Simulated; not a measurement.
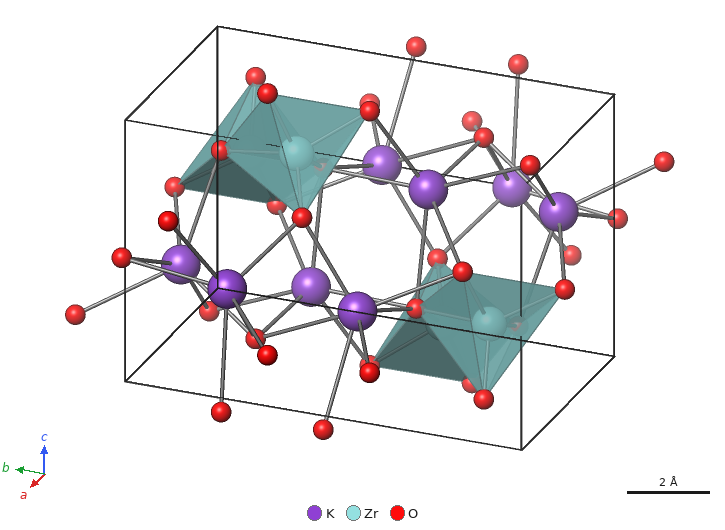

We look at a polyhedral model of the crystal from a general direction. The parallelepiped is the conventional unit cell. Some atoms of the next cells are drawn as well.

Cell parameters: a = 5.930 Å, b = 10.480 Å, c = 7.030 Å, α = 90.00°, β = 90.00°, γ = 90.00°.

The composition is K₂ZrO₃.

**What lies around Zr?**

Five O at about 1.9 to 2.1 Å. Some metal-metal contacts may not be counted.

**What lies around K?**

Each K has six O at about 2.7 to 3.0 Å. Some metal-metal contacts may not be counted.

**What is the topology of the bonding, in broad terms?**

With all bonds counted the structure is a three-dimensional framework. Leaving out the bonds to K, what remains is ZrO3 chains along [100].

The structure was taken from a structure as deposited in the Crystallography Open Database. The atoms were relaxed in a fixed cell with DFT, PBE, plane-wave PAW, scalar-relativistic.

The run behind this (24 atoms in its input) needed 9.7 min on one thread of Arm Neoverse N1, with a peak memory of 1.2 GiB. The host was shared, so the time is rough. The program was a development build.
